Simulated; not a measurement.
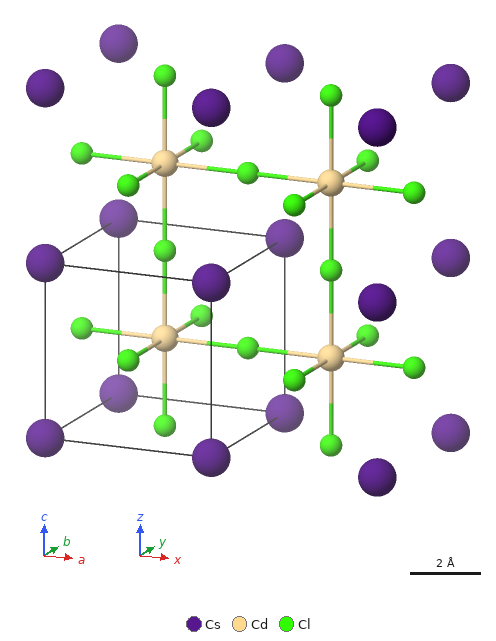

Crystalline CsCdCl3 (Pm-3m): the ratio of the cell's length along [111] to its lengths across, counted as 1 for the reference, is changed at fixed volume (a trigonal path), with the atoms kept at their fractional coordinates. x, y and z are the Cartesian axes of the input. The picture shows the reference cell. A ball-and-stick model of the cell of the calculation, repeated 2 × 1 × 2 with one cell outlined, seen slightly off an axis.

All numbers below come from an electronic-structure code, DFT LDA, scalar-relativistic, plane waves, PAW. (plane-wave cutoff 420 eV; k-point mesh 6 × 6 × 6; occupations gaussian; smearing width 0.05 eV; no spin polarisation). Energies (free energies at the smearing named) are counted from the cell as listed in its source, which wasn't relaxed.

Input
```yaml
crystal:
  lattice:
    - [5.2, 0.0, 0.0]
    - [0.0, 5.2, 0.0]
    - [0.0, 0.0, 5.2]
  atoms:
    - { symbol: Cs, position: [0.0, 0.0, 0.0] }
    - { symbol: Cd, position: [0.5, 0.5, 0.5] }
    - { symbol: Cl, position: [0.0, 0.5, 0.5] }
    - { symbol: Cl, position: [0.5, 0.0, 0.5] }
    - { symbol: Cl, position: [0.5, 0.5, 0.0] }
basis:
  ecutwfc: 420
kpoints:
  mp_grid: { grid: [6, 6, 6] }
hamiltonian:
  xc: lda
scf:
  occupations: { method: gaussian, width: 0.05 }
output:
  forces: true
  stress: true
  eigenvalues: true
```

Run as
```bash
dft run input.yaml --threads 1 --pin off --max-ram 2560MiB --backend cpu --events-out ev --progress --plain --runs-dir out
```

Question: What energies does the calculation give (the relative ratio: 0.50, 0.60, 0.71, 0.85, 0.93, 1.00, 1.08, 1.20, 1.41, 1.70, 2.00)?

Answer:
| axial ratio over its reference value | ΔE (meV/atom) |
| --- | --- |
| 0.50 | 708 |
| 0.60 | 395 |
| 0.71 | 181 |
| 0.85 | 41 |
| 0.93 | 8 |
| 1.00 | 0 |
| 1.08 | 9 |
| 1.20 | 55 |
| 1.41 | 212 |
| 1.70 | 566 |
| 2.00 | 998 |

Of the computed points the lowest is at the relative ratio 1.00, 0 meV/atom. The end points stand at 708 meV/atom (0.50) and 998 meV/atom (2.00). The unrelaxed reference is under a pressure of −1.9 GPa. The distortion takes the space group from Pm-3m to R-3m. At the relative ratio 2.00 the cell of the drawing goes a 5.200 → 5.837 Å, b 5.200 → 5.837 Å, c 5.200 → 5.837 Å, α 90.0° → 60.0°, β 90.0° → 60.0°, γ 90.0° → 60.0°. The band gap on the mesh, 1.51 eV in the reference, closes at 0.50, 0.60, 1.70, 2.00.

Time and hardware: 11 of the runs behind this (LDA single point; inputs of 5 atoms) took 5.5 to 12 s of wall time each (median 8.7 s), on one thread of Arm Neoverse V1. The hosts were shared with other jobs. The program was a development build.
